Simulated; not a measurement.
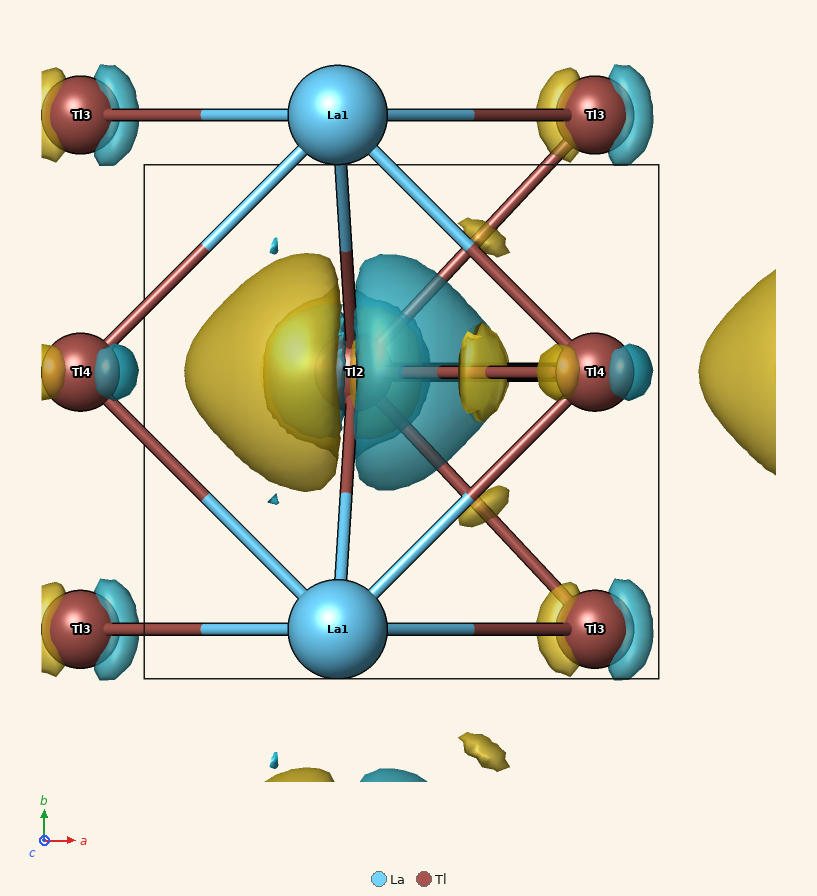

LaTl3. Tl2 was moved by 0.15 Å along [1 0 0] in the axes of the cell drawn (arrow, not to scale). Change of the density less the rigid motion of the neutral atom's own density: yellow surfaces at +0.003 and cyan ones at −0.003 e/Å³, in the cell of the calculation (origin moved) seen along the c axis.

Space group Pm-3m; the calculation finds a residual pressure of about 3 GPa at this fixed cell.

Level of theory: DFT PBE, scalar-relativistic, plane waves, PAW.

Core electrons are frozen (PAW), so the fields are smoothed inside the atomic spheres.

```
La Tl
1.0
     4.79900    0.00000    0.00000
     0.00000    4.79900    0.00000
     0.00000    0.00000    4.79900
La Tl
1 3
Direct
  0.00000 0.00000 0.00000
  0.03126 0.50000 0.50000
  0.50000 0.00000 0.50000
  0.50000 0.50000 0.00000
```

### How do the electrons respond beyond following the atom?

About 0.08 e is rearranged in the cell. Outside the cores the largest gain lies at the edge of the masked core of Tl, and the largest loss lies there too, on other sides.

### How much does the computed force on the atom change?

The force on it changes by 0.36 eV/Å along the move, against it: a stiffness of about 2.4 eV/Å² for this sublattice shift.

Run times: 71 s (moved atom) and 31 s (base cell), on 1 thread of Arm Neoverse N1, with other jobs on the host.
